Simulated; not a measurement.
```yaml
crystal:
  lattice:
    - [3.34133, 0.00000, 0.00000]
    - [-1.67066, 2.89367, 0.00000]
    - [0.00000, 0.00000, 8.84811]
  atoms:
    - { symbol: Nb, position: [0.66667, 0.33333, 0.50000] }
    - { symbol: In, position: [0.33333, 0.66667, 0.00000] }
    - { symbol: S, position: [0.33333, 0.66667, 0.67618] }
    - { symbol: S, position: [0.33333, 0.66667, 0.32382] }
```

Space group P-6m2; a cell that goes back to a database of computed crystals (as listed there, or changed since), not necessarily the ambient phase.

The calculation used an electronic-structure code, DFT PBE, scalar-relativistic, plane waves, PAW.

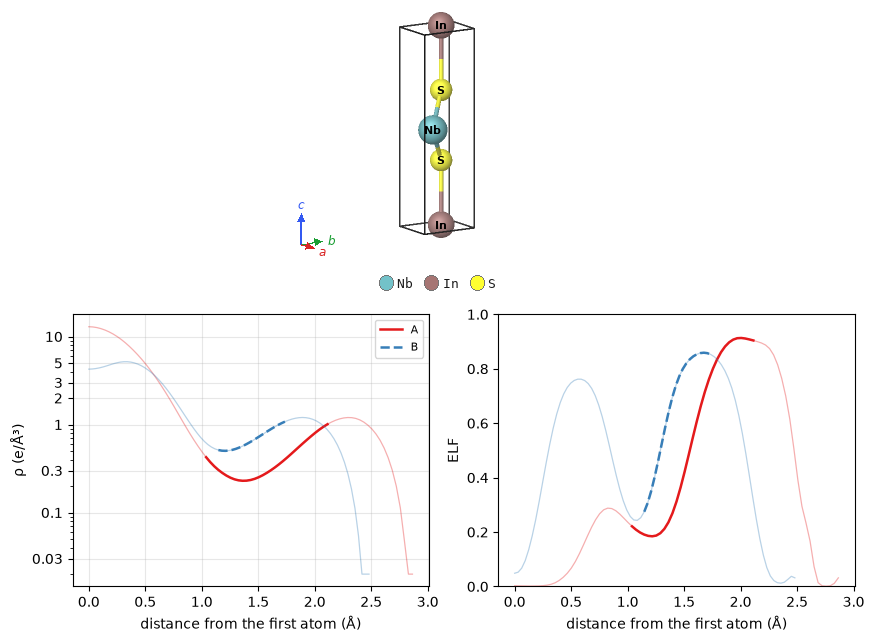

NbInS2. Valence electron density and electron localisation function along straight lines between neighbouring atoms. Thin, pale parts lie inside the atomic spheres. The structure is drawn too.

Core electrons are frozen (PAW), and the valence fields are smoothed inside the atomic spheres.

### Which curve belongs to which contact (In–S and Nb–S)? The first atom named is at distance zero.

Curve A: In–S (2.87 Å): ρ is about 0.23 e/Å³ halfway; the ELF peaks at about 0.90 in the valence shell of S, 0.9 Å from its nucleus, and drops to about 0.20 between the two atoms. Curve B: Nb–S (2.48 Å): the density is about 0.51 e/Å³ at the midpoint; the ELF peaks at about 0.85 in the valence shell of S, 0.8 Å from its nucleus, and is about 0.40 at the midpoint.

Time and hardware: the PBE cell relaxation behind this (4 atoms in its input) took 99 s on one thread (processor not recorded). Launch command: `dft run input.yaml --threads 1 --pin off --max-ram 3072MiB --backend cpu --events-out ev --progress --plain --runs-dir out`. The program was a development build.
